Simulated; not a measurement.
**Single-point calculation of C10N (part 2 of 2)**

Continued. System: C10N (slab, 22 atoms in the cell). Method: DFT PBE, scalar-relativistic, plane waves, PAW, PAW set soft_1, no spin polarisation; cutoff 420 eV, 6×6×1 k-mesh, Gaussian smearing of 0.05 eV. The structure derives from an entry of the Crystallography Open Database.

Geometry of the input (Å; fractional positions):
```
5.0232  0.0000  0.0000
-1.2558  4.7123  0.0000
0.0000  0.0000  22.5882
C  0.1817  0.7269  0.1771
C  0.6817  0.7269  0.1771
C  0.4248  0.6992  0.2163
C  0.9248  0.6992  0.2163
C  0.0587  0.2347  0.2305
C  0.5587  0.2347  0.2305
C  0.3511  0.4045  0.2483
C  0.8511  0.4045  0.2483
C  0.4850  0.9400  0.2625
C  0.9850  0.9400  0.2625
C  0.2293  0.9170  0.3042
C  0.7293  0.9170  0.3042
C  0.3665  0.4664  0.3154
C  0.8665  0.4664  0.3154
C  0.1543  0.6172  0.3306
C  0.6543  0.6172  0.3306
C  0.2934  0.1738  0.3493
C  0.7934  0.1738  0.3493
C  0.0625  0.2503  0.3802
C  0.5625  0.2503  0.3802
N  0.0434  0.9541  0.4440
N  0.0434  1.3935  0.4440
```

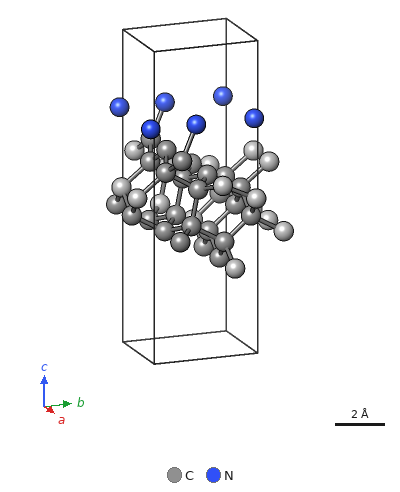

Fig. 1: The structure (ball-and-stick view of the cell of the calculation, with the vacuum cut short, seen slightly off an axis; neighbours outside the cell are drawn fainter). An atom can appear more than once, as a periodic image.

### Output, continued
```
SCF iter   1: F=—  HF=-5759.563343 eV  |F-HF|=—  |Δ(HF+E_count)|=         —  Δρ=6.99e-2  dr2=3.40e1  ethr=3.10e-3  p=-0.000 e·Å  D=-7.56e-7 V/Å  ΔV_dip=0.00 eV  dr2_dipole=4.13e0  V_vac-E_F(+/−)=7.95/7.95 eV  ⟨swp⟩=7.2  Hψ=6840  notcnv=0  defer=173
efield: sawtooth ramp at fractional position 0.7905 (placed from the atoms, in the widest stretch of the axis that holds none; the zero of the levels goes with the place), width 0.0400; the density the first Hamiltonian is built on has a dipole p = -0.000 e·Å; the dipole correction subtracts the counter field D = -7.56e-7 V/Å, which shifts the + side's vacuum level by +0.00 eV against the − side's; the planar-averaged density in the ramp window peaks in size at 1.1e-6 e/Å³
preconditioner: auto → LDOS  [insulator: Δε(μ)=0.054 eV  Ē_g=13.767 eV  σ=0.050 eV  W_gap=0.52  n_scr=76 (ndim 8)  ℏωp=15.2 eV  f_vac=0.630  D(μ)=4.68/eV (n_scr^D=8)  ε∞_Penn≈2.2  β→1.0]
SCF iter   2: F=—  HF=-5755.632345 eV  |F-HF|=—  |Δ(HF+E_count)|=    3.93e0  Δρ=5.11e-2  dr2=4.84e1  ethr=3.10e-3  p=-0.002 e·Å  D=-6.41e-4 V/Å  ΔV_dip=0.01 eV  dr2_dipole=1.32e1  V_vac-E_F(+/−)=7.34/7.32 eV  ⟨swp⟩=4.1  Hψ=3474  notcnv=0  defer=280
SCF iter   3: F=—  HF=-5753.854560 eV  |F-HF|=—  |Δ(HF+E_count)|=    1.78e0  Δρ=1.30e-2  dr2=2.04e0  ethr=3.10e-3  p=-0.035 e·Å  D=-1.20e-2 V/Å  ΔV_dip=0.27 eV  dr2_dipole=4.45e-1  V_vac-E_F(+/−)=7.61/7.34 eV  ⟨swp⟩=2.0  Hψ=2384  notcnv=0  defer=280
SCF iter   4: F=—  HF=-5753.840781 eV  |F-HF|=—  |Δ(HF+E_count)|=   1.38e-2  Δρ=8.59e-3  dr2=5.51e-1  ethr=2.27e-3  p=-0.042 e·Å  D=-1.41e-2 V/Å  ΔV_dip=0.32 eV  dr2_dipole=3.09e-2  V_vac-E_F(+/−)=7.60/7.28 eV  ⟨swp⟩=1.8  Hψ=1264  notcnv=0  defer=280
SCF iter   5: F=—  HF=-5753.820577 eV  |F-HF|=—  |Δ(HF+E_count)|=   2.02e-2  Δρ=2.11e-3  dr2=4.70e-2  ethr=6.13e-4  p=-0.040 e·Å  D=-1.34e-2 V/Å  ΔV_dip=0.30 eV  dr2_dipole=8.31e-3  V_vac-E_F(+/−)=7.56/7.26 eV  ⟨swp⟩=1.0  Hψ=1060  notcnv=0  defer=280
SCF iter   6: F=—  HF=-5753.822840 eV  |F-HF|=—  |Δ(HF+E_count)|=   2.26e-3  Δρ=1.93e-3  dr2=2.97e-2  ethr=5.23e-5  p=-0.042 e·Å  D=-1.43e-2 V/Å  ΔV_dip=0.32 eV  dr2_dipole=2.67e-4  V_vac-E_F(+/−)=7.55/7.23 eV  ⟨swp⟩=2.0  Hψ=1852  notcnv=0  defer=280
SCF iter   7: F=—  HF=-5753.822384 eV  |F-HF|=—  |Δ(HF+E_count)|=   4.56e-4  Δρ=6.65e-4  dr2=2.53e-3  ethr=3.30e-5  p=-0.044 e·Å  D=-1.50e-2 V/Å  ΔV_dip=0.34 eV  dr2_dipole=4.31e-5  V_vac-E_F(+/−)=7.54/7.20 eV  ⟨swp⟩=1.0  Hψ=1085  notcnv=0  defer=280
SCF iter   8: F=—  HF=-5753.822896 eV  |F-HF|=—  |Δ(HF+E_count)|=   5.12e-4  Δρ=3.17e-4  dr2=7.71e-4  ethr=2.81e-6  p=-0.045 e·Å  D=-1.52e-2 V/Å  ΔV_dip=0.34 eV  dr2_dipole=3.80e-6  V_vac-E_F(+/−)=7.54/7.19 eV  ⟨swp⟩=2.1  Hψ=1315  notcnv=0  defer=280
SCF iter   9: F=—  HF=-5753.822965 eV  |F-HF|=—  |Δ(HF+E_count)|=   6.91e-5  Δρ=1.85e-4  dr2=2.80e-4  ethr=8.56e-7  p=-0.045 e·Å  D=-1.53e-2 V/Å  ΔV_dip=0.34 eV  dr2_dipole=1.02e-6  V_vac-E_F(+/−)=7.53/7.19 eV  ⟨swp⟩=1.8  Hψ=1390  notcnv=0  defer=280
SCF iter  10: F=—  HF=-5753.822985 eV  |F-HF|=—  |Δ(HF+E_count)|=   2.00e-5  Δρ=8.38e-5  dr2=6.30e-5  ethr=3.11e-7  p=-0.045 e·Å  D=-1.52e-2 V/Å  ΔV_dip=0.34 eV  dr2_dipole=1.90e-6  V_vac-E_F(+/−)=7.53/7.19 eV  ⟨swp⟩=1.8  Hψ=1415  notcnv=0  defer=280
SCF iter  11: F=—  HF=-5753.823122 eV  |F-HF|=—  |Δ(HF+E_count)|=   1.38e-4  Δρ=4.18e-5  dr2=1.53e-5  ethr=7.00e-8  p=-0.045 e·Å  D=-1.52e-2 V/Å  ΔV_dip=0.34 eV  dr2_dipole=2.45e-7  V_vac-E_F(+/−)=7.53/7.19 eV  ⟨swp⟩=1.4  Hψ=1450  notcnv=0  defer=280
SCF iter  12: F=—  HF=-5753.823129 eV  |F-HF|=—  |Δ(HF+E_count)|=   6.44e-6  Δρ=2.44e-5  dr2=5.29e-6  ethr=1.70e-8  p=-0.045 e·Å  D=-1.52e-2 V/Å  ΔV_dip=0.34 eV  dr2_dipole=4.03e-8  V_vac-E_F(+/−)=7.53/7.19 eV  ⟨swp⟩=2.2  Hψ=1670  notcnv=0  defer=280
SCF iter  13: F=—  HF=-5753.823131 eV  |F-HF|=—  |Δ(HF+E_count)|=   1.92e-6  Δρ=1.17e-5  dr2=1.41e-6  ethr=5.88e-9  p=-0.045 e·Å  D=-1.51e-2 V/Å  ΔV_dip=0.34 eV  dr2_dipole=1.88e-8  V_vac-E_F(+/−)=7.53/7.19 eV  ⟨swp⟩=2.2  Hψ=1770  notcnv=0  defer=280
SCF iter  14: F=—  HF=-5753.823132 eV  |F-HF|=—  |Δ(HF+E_count)|=   6.94e-7  Δρ=5.17e-6  dr2=2.42e-7  ethr=1.57e-9  p=-0.045 e·Å  D=-1.51e-2 V/Å  ΔV_dip=0.34 eV  dr2_dipole=1.84e-11  V_vac-E_F(+/−)=7.53/7.19 eV  ⟨swp⟩=1.0  Hψ=1060  notcnv=0  defer=280
SCF iter  15: F=-5753.823132 eV  HF=-5753.823132 eV  |F-HF|=1.10e-7  |Δ(HF+E_count)|=   2.59e-7  Δρ=2.16e-6  dr2=4.78e-8  ethr=1.11e-10  p=-0.045 e·Å  D=-1.51e-2 V/Å  ΔV_dip=0.34 eV  dr2_dipole=9.24e-11  V_vac-E_F(+/−)=7.53/7.19 eV  ⟨swp⟩=35.0  Hψ=16884  notcnv=0
SCF 1 converged in 15 iterations: F = -5753.823132 eV  dr2 = 4.78e-8
  greatest PAW one-centre occupation: 0.854 electrons in one spin orbital (limit 2), on the N atom at site 20 (counted from 0), in its partial waves of l = 0
WARN: The output density's exchange-correlation potential varies sharply where the density is thin. Do not read a vacuum level from v_tot or v_xc, or from such a field of the output density. On a cell that repeats whose density bears no net charge and no dipole along the vacuum's axis use v_es (v_loc + v_h of the components); under efield.dipole_correction with no amplitude use v_es + v_field, which holds any external_charges[].barrier, or the levels of the report's work_function block, which leave it out; under a non-zero efield.amplitude the vacuum is tilted and has no level; on a cell that repeats and bears such a dipole with no correction it is tilted too, and efield.dipole_correction with no amplitude gives each side of its ramp a level where efield: is served; in a cell that repeats whose density bears a net charge (total_charge, or a fill off its count) it is curved and has none; of a slab under crystal.periodic whose density bears no net charge use v_es, which has a level on each side, short of where the two are joined; of another it falls or rises all the way out and has none; of a slab beside external_charges read slab_vacuum_level instead, which it has where they leave it neutral. The grid or the basis barely resolves most such structure, and the values can differ between equally converged runs; as a rule a tighter scf.convergence.dr2_threshold does not remove it. Where the density itself ripples (under the LDA too) a higher basis.ecutwfc lessens it. The files hold the spikes' plane waves up to the density's cutoff. Files: v_tot_of_output_density and the like, and their columns of v_z.tsv (output.write_potential); v_xc_of_output_density and the like, and their columns of v_comp_z.tsv (output.write_potential_components). Measured: with its Gaussian average of σ = 0.25 Å subtracted twice, the exchange-correlation potential is over 0.1 eV at 212 of the grid points where the equally averaged density (valence and model cores) is under 1e-3 e/Å³, and 0.754 eV at the most among them, at an averaged density of 9.6e-4 e/Å³. The input density's (outcome.potential() and, of a run that writes arrays, v_tot and v_xc) is over 0.1 eV, so measured, at 287 points of its own thin density, 0.756 eV at the most. See output.write_potential in the manual, Limitations
SCF converged after 15 iterations
Free energy (F): -5753.823132 eV
Harris-Foulkes:  -5753.823132 eV  (|F-HF|=1.10e-7)
Internal energy: -5753.804736 eV  (E = F + TS)
E sigma→0 (E₀):  -5753.813934 eV
Entropy (-TS):   -0.018396 eV (-0.836 meV/atom)
Fermi energy:    -2.388907 eV
Dipole field:    D = -0.015136 V/Å  (p = -0.044725 e·Å, saw-weighted, corrected)
Work function:   Φ+ = 7.5308 eV   Φ− = 7.1889 eV
Levels:          The Fermi level and band energies are counted from a zero that moves with the ramp; work functions are not
--- Per-component energies (eV) ---
  E_band       = -955.291231
  E_kinetic    = 1961.756185
  E_local      = -64134.208221  (includes V_loc(G=0)·N_el)
  E_nonlocal   = 543.773567
  E_hartree    = 31072.996659
  E_xc         = -1043.640803
  E_vxc        = -1288.897822  (∫ρ·V_xc dr)
  E_paw        = -2245.882563  (= ΣΔE_a)
  E_vpaw       = -183.342141  (= ΣTr[D̂ρ^β])
  E_aug_tail   = 0.001762  (compensation charges beyond the density's cutoff)
  E_efield     = 0.000338  (sawtooth field / dipole correction)
  E_vefield    = -0.338360  (∫n·V_field dr)
  E_ewald      = 28091.398340
  E_smearing   = -0.018396  (= −TS)
  E_closure    = 0.000000  (closes the sum)
  Σ components = -5753.823132   (vs F -5753.823132, Δ=0.00e0)
--- Forces (eV/Å), atoms counted from 1 ---
  atom   1  C     -0.11076092    -0.70549328     2.34590658
  atom   2  C      0.11354304    -0.56054380     2.43591714
  atom   3  C      0.08204918    -0.14621442    -1.99107599
  atom   4  C     -0.06980800    -0.15322550    -1.78988366
  atom   5  C     -0.01883157     1.27243129     2.62051776
  atom   6  C      0.02479153     1.19669325     2.77665408
  atom   7  C     -0.23506627    -1.75028305    -4.05798020
  atom   8  C      0.26476395    -1.68489903    -3.97022061
  atom   9  C     -0.04498202     1.76050840     0.61289162
  atom  10  C     -0.01087120     1.60654342     0.40731586
  atom  11  C     -0.15681454    -0.10432396    -0.14151718
  atom  12  C      0.08515881     0.24508848     0.05989519
  atom  13  C      0.34674628     0.16386150     0.01851341
  atom  14  C     -0.10962882     0.06084540     0.21430503
  atom  15  C     -0.11733670     1.26275703    -1.21579667
  atom  16  C     -0.04530439     0.00303108    -0.10954480
  atom  17  C      0.71646551     1.14472153    -0.36630076
  atom  18  C     -0.35640093     0.35197462    -0.80879530
  atom  19  C     -1.22592788    -3.37448741     6.65874599
  atom  20  C      0.23962098    -0.00675166    -0.02677374
  atom  21  N     -1.16755992     4.51799315    -0.77904517
  atom  22  N      1.79615909    -5.10030335    -2.89368249
  max |Σ_I F_I| component: 7.63e-5 eV/Å
--- Band table (eV; the first three rows and the last of 20) ---
  k-point 0: bands = ["-23.4273", "-20.9316", "-19.1846", "-18.5385", "-18.4603", "-18.1659", "-17.5315", "-17.2405", "-16.6251", "-16.0336", "-15.5859", "-14.7265", "-14.3917", "-14.1505", "-13.7369", "-13.4918", "-12.5847", "-12.1898", "-11.9945", "-11.7275", "-10.2573", "-10.1392", "-9.7761", "-9.0475", "-8.4974", "-8.3283", "-8.3074", "-7.7236", "-7.0968", "-7.0694", "-6.7574", "-6.6753", "-6.3136", "-5.9263", "-5.7344", "-5.4591", "-5.2139", "-4.4363", "-3.8295", "-3.3991", "-3.2849", "-3.2229", "-3.0083", "-2.7813", "-2.6694", "-2.3853", "-1.9031", "-1.6363", "-1.2847", "-0.3569", "-0.3470", "0.3638", "1.0579", "2.8280", "3.1729", "3.5766", "3.8993", "4.1648", "4.3297", "4.4038", "4.5924", "4.6085", "4.6978", "4.8614", "5.2159", "5.3923", "5.5394"]
  k-point 1: bands = ["-23.3002", "-20.9473", "-19.4255", "-19.2214", "-18.4324", "-17.9930", "-17.5344", "-16.8716", "-16.4777", "-15.9212", "-15.5237", "-14.6324", "-14.3657", "-14.0964", "-13.6477", "-13.5459", "-12.9059", "-12.3585", "-11.8079", "-11.2294", "-10.2182", "-10.0831", "-9.7603", "-8.9366", "-8.6861", "-8.4737", "-8.3995", "-7.8060", "-7.3189", "-7.0214", "-6.9059", "-6.6489", "-6.3230", "-5.9623", "-5.4991", "-5.2882", "-5.1448", "-4.7889", "-3.7289", "-3.4113", "-3.3966", "-3.2503", "-3.0109", "-2.8231", "-2.6857", "-2.3974", "-1.9735", "-1.6266", "-1.2775", "-0.5158", "-0.4308", "0.0647", "1.0469", "2.7133", "3.2012", "3.7165", "4.0733", "4.3274", "4.4653", "4.5004", "4.5847", "4.6591", "4.8113", "5.0873", "5.3011", "5.5605", "5.6896"]
  k-point 2: bands = ["-22.9449", "-21.2883", "-19.9437", "-19.2221", "-18.6935", "-18.0791", "-17.5231", "-16.9854", "-15.9836", "-15.6109", "-15.1636", "-14.6337", "-14.2737", "-14.0361", "-13.7743", "-13.5234", "-12.9064", "-12.3592", "-11.2253", "-10.6601", "-10.2194", "-10.0735", "-9.8200", "-8.9447", "-8.7062", "-8.6726", "-8.6468", "-8.4359", "-7.8106", "-7.0188", "-6.7688", "-6.6140", "-6.3632", "-6.1715", "-5.8331", "-5.0299", "-4.9462", "-4.5414", "-3.7723", "-3.4240", "-3.3458", "-3.2609", "-2.9955", "-2.8269", "-2.6746", "-2.3490", "-2.1460", "-1.5476", "-1.2779", "-1.1250", "-0.7071", "-0.2975", "0.9622", "2.5801", "3.3514", "3.8417", "4.0565", "4.5567", "4.7176", "4.8634", "4.8976", "4.9611", "5.1507", "5.4644", "5.6269", "5.8526", "6.0788"]
  k-point 19: bands = ["-21.7445", "-21.6893", "-20.3851", "-20.2818", "-18.9509", "-18.8054", "-17.8838", "-17.5888", "-16.4684", "-14.5246", "-14.1882", "-14.0843", "-13.8491", "-13.8016", "-12.2774", "-12.2218", "-11.5634", "-11.4078", "-10.8249", "-10.7919", "-10.3245", "-10.3178", "-9.3538", "-9.3375", "-9.0870", "-9.0830", "-8.5212", "-8.4173", "-8.2437", "-8.1802", "-7.8078", "-7.7590", "-7.4620", "-7.4136", "-6.5722", "-6.5118", "-5.8162", "-4.3527", "-4.2120", "-3.1832", "-3.0472", "-2.9965", "-2.8726", "-2.6157", "-2.5051", "-2.3628", "-2.1153", "-1.7681", "-1.2924", "-1.2352", "-0.9855", "-0.4621", "0.9734", "3.3423", "3.4756", "3.8809", "4.6452", "4.7186", "5.2720", "5.6941", "5.9398", "6.2139", "6.3522", "6.3964", "6.5371", "6.5813", "6.7964"]
```

### Key numbers

| quantity | value |
| --- | --- |
| outcome | converged |
| electrons treated | 90 |
| free energy | −5753.8231 eV |
| work function, top face | 7.53 eV |
| work function, bottom face | 7.19 eV |
| Fermi energy | −2.389 eV |
| gap on the k-point mesh | none (metallic) |
| work function (upper face) | 7.53 eV |
| largest force (length of the vector) | 7.565 eV/Å |
| hardware | 2 threads of Arm Neoverse N1, 98 GiB of memory available, shared host |
| wall time | 2 min (CPU time 3.9 min) |
| peak memory | 1.1 GiB |

### Remarks

The program warns: the exchange-correlation potential is rough where the density is thin.
